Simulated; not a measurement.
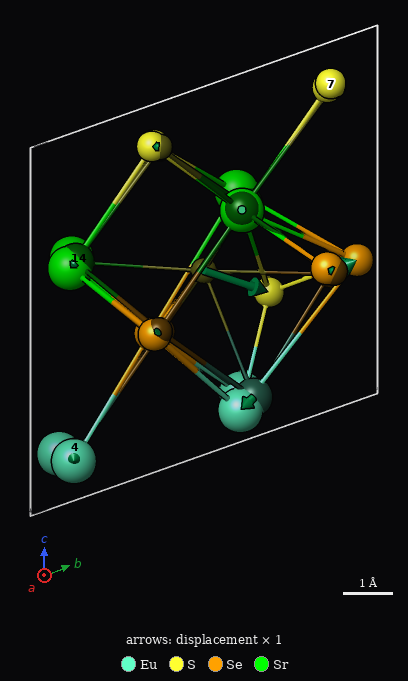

This is a relaxation of a defect cell of composition Sr4Eu4Se4S5. The starting structure is drawn faded, the final one solid; green arrows show the displacements, at their true length.

Style: ball-and-stick. Shown: the cell of the calculation, reduced to other axes (origin shifted), along the a axis. Lengths and directions refer to the drawn axes.

Atoms near the defect were shaken at random by about 0.05 Å in each direction, so part of the fall in energy undoes that.

All numbers below come from DFT PBE+U, scalar-relativistic, plane waves, PAW.

Input file:
```yaml
crystal:
  lattice:
    - [4.3408467206, 7.5185670679, 1.8e-09]
    - [8.6816934411, 0.0, 0.0]
    - [4.3408467206, 2.5061890243, -7.0947556253]
  atoms:
    - { symbol: Eu, position: [0.0203200515, -0.0052870185, 0.9830515742], spin: 7.57 }
    - { symbol: Eu, position: [0.0029465246, 0.5029465246, 0.9911604262], spin: 7.57 }
    - { symbol: Eu, position: [0.5029465246, 0.0029465246, 0.9911604262], spin: 7.57 }
    - { symbol: Eu, position: [0.5029465246, 0.5029465246, 0.9911604262], spin: 7.57 }
    - { symbol: S, position: [0.7489621653, 0.7547709143, 0.7486599673] }
    - { symbol: S, position: [0.7491262927, 0.2491262927, 0.7526211219] }
    - { symbol: S, position: [0.2491262927, 0.7491262927, 0.7526211219] }
    - { symbol: S, position: [0.2491262927, 0.2491262927, 0.7526211219] }
    - { symbol: Se, position: [0.2508271742, 0.2508271742, 0.2475184773] }
    - { symbol: Se, position: [0.2397044464, 0.7613063073, 0.2449856857] }
    - { symbol: Se, position: [0.7535848663, 0.2444940506, 0.2498144705] }
    - { symbol: Se, position: [0.7460290383, 0.7384672223, 0.2524315912] }
    - { symbol: Sr, position: [0.4971010085, 0.4971010085, 0.5086969746] }
    - { symbol: Sr, position: [0.5070989722, 0.9871506321, 0.5201795153] }
    - { symbol: Sr, position: [0.9864233161, 0.5076197976, 0.5032021654] }
    - { symbol: Sr, position: [0.9933261449, 0.9912811278, 0.5140750571] }
    - { symbol: S, position: [0.8770311705, 0.8768301372, 0.3740504659] }
  host:
    lattice:
      - [2.1704233603, 1.2530945097, 7.0947556261]
      - [-2.1704233603, 1.2530945097, 7.0947556261]
      - [0.0, -2.5061890243, 7.0947556253]
    atoms:
      - { symbol: Eu, position: [0.0029465246, 0.0029465246, 0.0029465246] }
      - { symbol: S, position: [0.7491262927, 0.7491262927, 0.7491262927] }
      - { symbol: Se, position: [0.2508271742, 0.2508271742, 0.2508271742] }
      - { symbol: Sr, position: [0.4971010085, 0.4971010085, 0.4971010085] }
basis:
  ecutwfc: 420
  xc_grid: 2
kpoints:
  mp_grid: { grid: [2, 2, 2], shift: [0.0, 0.0, 0.0] }
hamiltonian:
  xc: pbe
  hubbard: { sites: [{ species: Eu, l: f, u_eff: 6.0 }] }
scf:
  occupations: { method: gaussian, width: 0.02 }
  lower_state_search: "off"
output:
  forces: true
  stress: false
  eigenvalues: true
  populations: true
  hubbard: { sites: [{ species: Eu, l: f }] }
  charged_corrections: { defect_position: [0.875, 0.875, 0.375] }
  write_density: true
  write_potential: true
  elf: true
  volumetric_format: npy
magnetization:
  spin_polarized: true
relax:
  adjacent_minimum: "off"
  f_tol: 0.03
  max_steps: 40
```

Launched with:
```bash
dft run input.yaml --threads 8 --pin off --max-ram 14336MiB --backend cpu --events-out ev --progress --plain --runs-dir out
```

Atoms of which element are displaced furthest, and by how much?

Answer. Sulfur: up to 1.58 Å, against 0.75 Å for selenium.

What happened in the run?

Answer. S17 moves most: 1.58 Å along [−2 3 −2]. Largest moves by element: S 1.58 Å, Se 0.75 Å, Eu 0.40 Å, Sr 0.37 Å. The cell stays as it was. Among the contacts that change: Eu3–S17 5.103 → 3.192 Å, Sr14–S17 2.628 → 4.164 Å, S5–S17 2.658 → 3.899 Å, Se12–S17 2.773 → 3.880 Å. Near contacts open, among them: Sr14–S17 (2.63 → 4.16 Å). Bond angles that change, for instance: Eu3–Se10–S17 127.9° → 73.3°, Se9–Sr16–S17 121.3° → 81.2°, Eu1–S17–Se10 67.1° → 105.5°. After 13 accepted moves (14 points after the start) the energy has fallen by 2.698 eV per cell of the calculation. Largest force component: 2.3 eV/Å at the start, 0.012 eV/Å at the end. 1 step only repeated the SCF at the same geometry. The run may lie on a higher electronic state than the lowest, so the end point isn't shown to be the ground-state structure. Cost: 7.7 min on 8 threads of Arm Neoverse V2, with other jobs on the host, peak memory 4.2 GiB.
